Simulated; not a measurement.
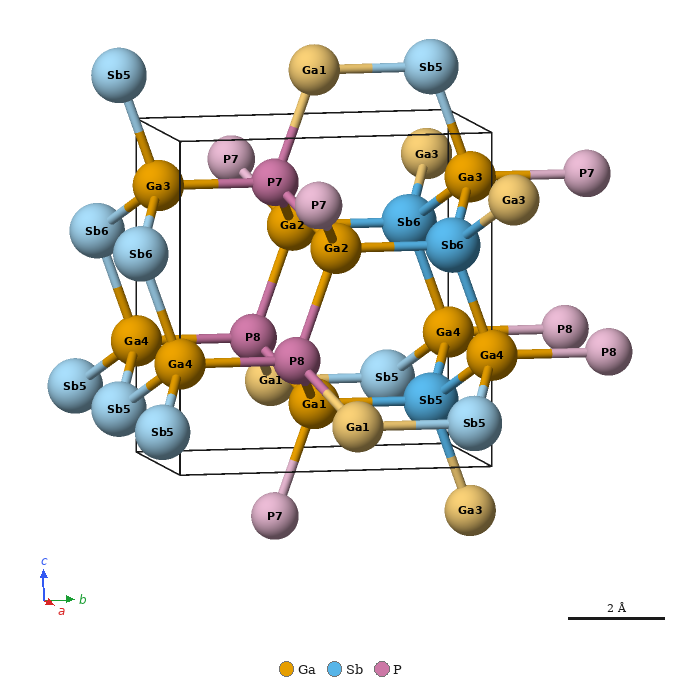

Figure 1. The structure as given in the input (ball-and-stick view of the cell of the calculation, seen slightly off an axis; neighbours outside the cell are drawn fainter; atoms are numbered from 1 in the order of the input). Near neighbours in the crystal (not all of them lie inside the picture): Ga has 3 P at 2.50 Å and 1 Sb at 2.51 Å; Ga has 1 P at 2.51 Å and 3 Sb at 2.50 Å; Sb has 4 Ga at 2.50 to 2.51 Å; P has 4 Ga at 2.50 to 2.51 Å.

Geometry relaxation, with input and output: Ga2SbP

The run: geometry relaxation of Ga2SbP (P3m1, 8 atoms in the cell). Method and program: DFT PBEsol, scalar-relativistic, plane waves, PAW.

The structure derives from a Materials Project entry. The run did not end well. It belongs to a series of runs on one base structure; here: 2 of 4 Sb sites taken by P, cell and atoms relaxed. Figures and captions count atoms from 1; the log counts them from 0 in places.

**What the program printed**
```
Engine: dft, aarch64-unknown-linux-gnu
Pseudopotentials: kind: paw
Pseudopotential: Ga, paw, valence charge 13, recommended cutoff 420 eV (normal), Ga.paw
Pseudopotential: Sb, paw, valence charge 15, recommended cutoff 420 eV (normal), Sb.paw
Pseudopotential: P, paw, valence charge 5, recommended cutoff 420 eV (normal), P.paw
Functional definition: PBEsol
  exchange = pbesol_x
  correlation = pbesol_c
Crystal: 8 atoms, lattice volume = 192.423 Å³
Basis set: ecut = 420 eV, 3789 PW (Γ), exchange–correlation on 60×90×96 points (8 copies of the dense FFT grid, shifted against one another)
Bands: 56, of which v1, the nominal top of the filled ones, is band 46 counted from 1 (45 counted from 0)
Symmetry: 4 space group operations
Space group: P3m1 (ITA 156), of the structure as read, at distance tolerance 5.8e-5 Å
k-points: 120 of 360 (time reversal used)
Non-local potential: Ga, projectors of the file, l = 0: 2, l = 1: 2, l = 2: 3, l = 3: 1
Non-local potential: Sb, projectors of the file, l = 0: 2, l = 1: 2, l = 2: 2, l = 3: 2
Non-local potential: P, projectors of the file, l = 0: 2, l = 1: 2, l = 2: 2
PAW form: soft (Blöchl's): semilocal exchange-correlation on the pseudo side does not see the compensation charge
PAW frozen core: Ga, regenerated for the run's functional, and the local potential with it (the file was generated under x = pbe(κ = 0.804, μ = 0.2195149727645171), c = pbe(β = 0.06672455060314922))
PAW frozen core: Sb, regenerated for the run's functional, and the local potential with it (the file was generated under x = pbe(κ = 0.804, μ = 0.2195149727645171), c = pbe(β = 0.06672455060314922))
PAW frozen core: P, regenerated for the run's functional, and the local potential with it (the file was generated under x = pbe(κ = 0.804, μ = 0.2195149727645171), c = pbe(β = 0.06672455060314922))
PAW one-centre angular grid: Ga, 590 points (default); XC on 64 Gauss nodes
PAW one-centre angular grid: Sb, 590 points (default); XC on 64 Gauss nodes
PAW one-centre angular grid: P, 110 points (default); XC on 64 Gauss nodes
Initial density: superposition of atomic densities (neutral atoms: chi_scale 0, normalization atom), corrected by the library's trained network
Initial wavefunctions: pseudopotential atomic-orbital guess
Functional: x = pbesol(κ = 0.804, μ = 0.12345679012345678), c = pbesol(β = 0.046)
SCF iter   1: F=—  HF=-29269.940209 eV  |F-HF|=—  |Δ(HF+E_count)|=         —  Δρ=3.83e-3  dr2=5.96e-2  ethr=1.77e-3  ⟨swp⟩=8.4  Hψ=29424  notcnv=0
preconditioner: auto → Resta (q_TF=auto, 2.413 Å⁻¹)  ε∞=3.7  [insulator: Δε(μ)=0.128 eV  Ē_g=13.814 eV  σ=0.100 eV  W_gap=0.62  n_scr=42 (ndim 8)  ℏωp=22.7 eV  f_vac=0.049  D(μ)=0.06/eV (n_scr^D=0)  ε∞_Penn≈3.7]
SCF iter   2: F=—  HF=-29269.916715 eV  |F-HF|=—  |Δ(HF+E_count)|=   2.35e-2  Δρ=1.77e-3  dr2=9.33e-3  ethr=6.48e-5  ⟨swp⟩=2.4  Hψ=11702  notcnv=0  defer=8
SCF iter   3: F=—  HF=-29269.914955 eV  |F-HF|=—  |Δ(HF+E_count)|=   1.76e-3  Δρ=4.82e-4  dr2=6.66e-4  ethr=1.01e-5  ⟨swp⟩=2.0  Hψ=11742  notcnv=0  defer=8
SCF iter   4: F=—  HF=-29269.915028 eV  |F-HF|=—  |Δ(HF+E_count)|=   7.27e-5  Δρ=2.47e-4  dr2=1.80e-4  ethr=7.24e-7  ⟨swp⟩=2.0  Hψ=10543  notcnv=0  defer=8
SCF iter   5: F=—  HF=-29269.915050 eV  |F-HF|=—  |Δ(HF+E_count)|=   2.19e-5  Δρ=1.19e-4  dr2=2.90e-5  ethr=1.96e-7  ⟨swp⟩=2.0  Hψ=10543  notcnv=0  defer=8
SCF iter   6: F=—  HF=-29269.915045 eV  |F-HF|=—  |Δ(HF+E_count)|=   4.70e-6  Δρ=3.55e-5  dr2=3.35e-6  ethr=3.15e-8  ⟨swp⟩=2.0  Hψ=10569  notcnv=0  defer=8
SCF iter   7: F=—  HF=-29269.915050 eV  |F-HF|=—  |Δ(HF+E_count)|=   4.54e-6  Δρ=9.73e-6  dr2=2.20e-7  ethr=3.64e-9  ⟨swp⟩=2.0  Hψ=10575  notcnv=0  defer=8
```

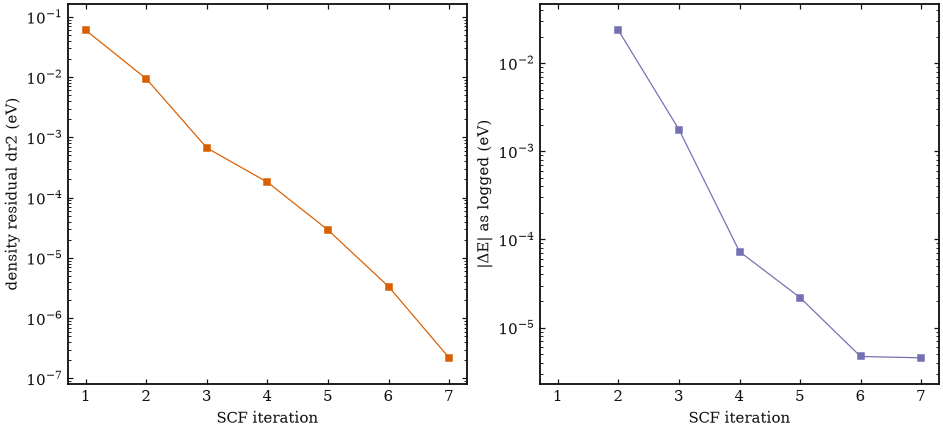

Figure 2. Convergence of the self-consistent field: density residual dr2 and size of the energy change against the SCF iteration. The run ended after 7 iterations.

This output came from the following input.

**Input**
```yaml
crystal:
  lattice:
    - [2.0346190859, 3.5240636308, 0.0]
    - [0.0, 0.0, 6.7091776373]
    - [6.1038572577, -3.5240636309, 0.0]
  atoms:
    - { symbol: Ga, position: [0.5, 0.5004928532, 0.1666666667] }
    - { symbol: Ga, position: [0.0, 0.5004928532, 0.6666666667] }
    - { symbol: Ga, position: [0.5, 0.0004928532, 0.8333333333] }
    - { symbol: Ga, position: [0.0, 0.0004928532, 0.3333333333] }
    - { symbol: Sb, position: [0.5, 0.8744071468, 0.1666666667] }
    - { symbol: Sb, position: [0.0, 0.8744071468, 0.6666666667] }
    - { symbol: P, position: [0.5, 0.3744071468, 0.8333333333] }
    - { symbol: P, position: [0.0, 0.3744071468, 0.3333333333] }
basis:
  ecutwfc: 420
kpoints:
  mp_grid: { grid: [10, 6, 6] }
hamiltonian:
  xc: pbesol
scf:
  occupations: { method: gaussian, width: 0.1 }
output:
  forces: true
  stress: true
  eigenvalues: true
relax:
  adjacent_minimum: "off"
  f_tol: 0.015
  max_steps: 60
  cell: { stress_tol: 0.15 }
```

Launch command:
```bash
dft run input.yaml --threads 1 --pin off --max-ram 2560MiB --backend cpu --events-out ev --progress --plain --runs-dir out
```

**What the run reported**

```json
{"quantity": "outcome", "value": "stopped at the time limit"}
{"quantity": "space group (tolerance 0.01 Å)", "value": "P3m1 (156)"}
{"quantity": "hardware", "value": "1 thread of Arm Neoverse V2, 240 GiB of memory available, shared host"}
{"quantity": "wall time", "value": "2.2 min"}
{"quantity": "peak memory", "value": "1.1 GiB"}
```

The run was cut off by its time limit, so the output is incomplete.
